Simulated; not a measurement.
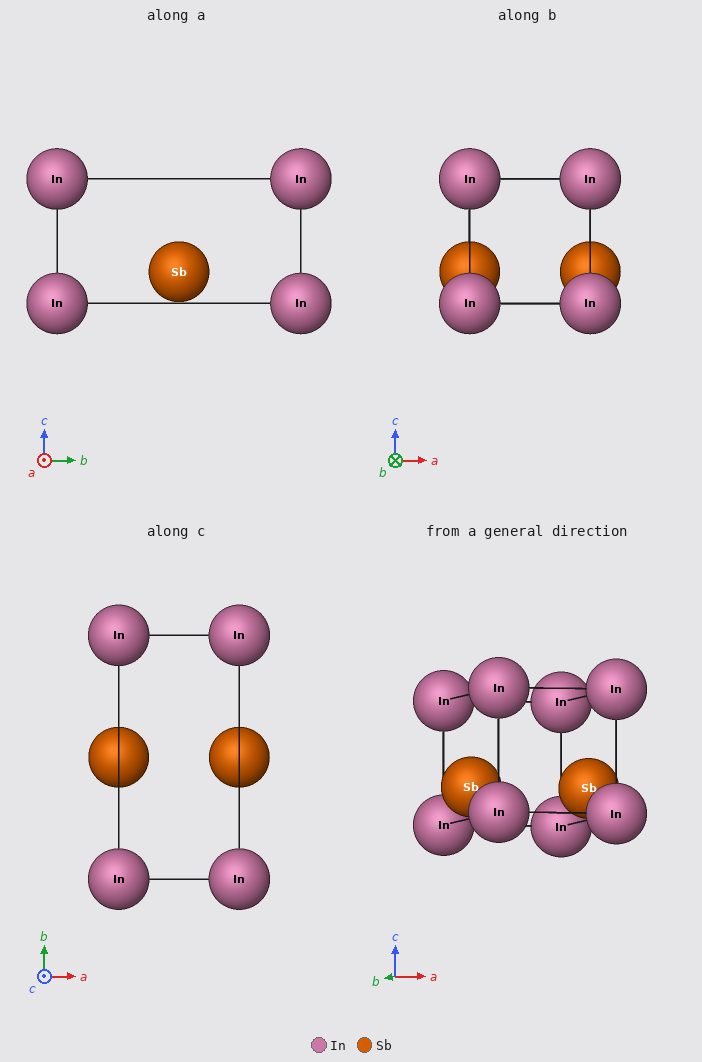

We look at a spheres-only model of the crystal along the a axis, along the b axis, along the c axis and from a general direction. The frame is the conventional unit cell; atoms at its boundary are shown with their periodic copies.

Cell dimensions are a = 3.04 Å, b = 6.15 Å, c = 3.14 Å, α = 90.00°, β = 90.00°, γ = 90.00°.

What is the formula unit?

InSb. The cell holds 1 In, 1 Sb, counting shared atoms by their share.

Name the space group.

Pmm2 (No. 25), with In on 1a and Sb on 1b.

The initial geometry was a structure listed in the Materials Project. Earlier steps of the study may have refined or changed the cell and positions. It was set up as input for a calculation with the program.

The run behind this (2 atoms in its input, 2 SCF iterations) was stopped at its time limit after 42 s of wall time on one thread (processor not recorded). The program was a development build.
